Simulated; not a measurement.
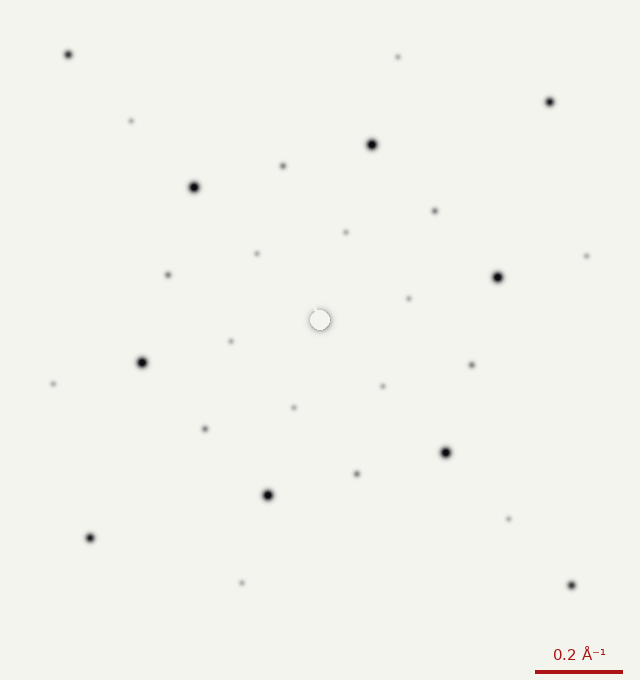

Computed electron diffraction pattern, 120 kV, single scattering only, B = 0.5 Å².

**Describe the geometry of this pattern.**

The spots form a hexagonal net with both shortest vectors at d = 4.71 Å, 60.0° apart.

**What is the point symmetry of the pattern, intensities included?**

6mm. Such a pattern arises along the three- or sixfold axis of a trigonal, hexagonal or cubic crystal.

**What was simulated?**

This cannot be fixed from one zone alone; the pattern is [001] of ThB₂Ir₃, space group P6/mmm (No. 191), a = 5.443 Å, c = 3.200 Å (hexagonal axes). The net vectors are 1 -1 0 (weak) and 1 0 0 (weak). Structure: the geometry relaxed at fixed volume with DFT PBEsol, scalar-relativistic, plane waves, PAW.

Run time: a run of the PBEsol fixed-volume relaxation behind this (6 atoms in its input) took 11 s on 4 threads of Arm Neoverse V1, with a peak memory of 0.51 GiB. The host was shared with other jobs. The program was a development build.
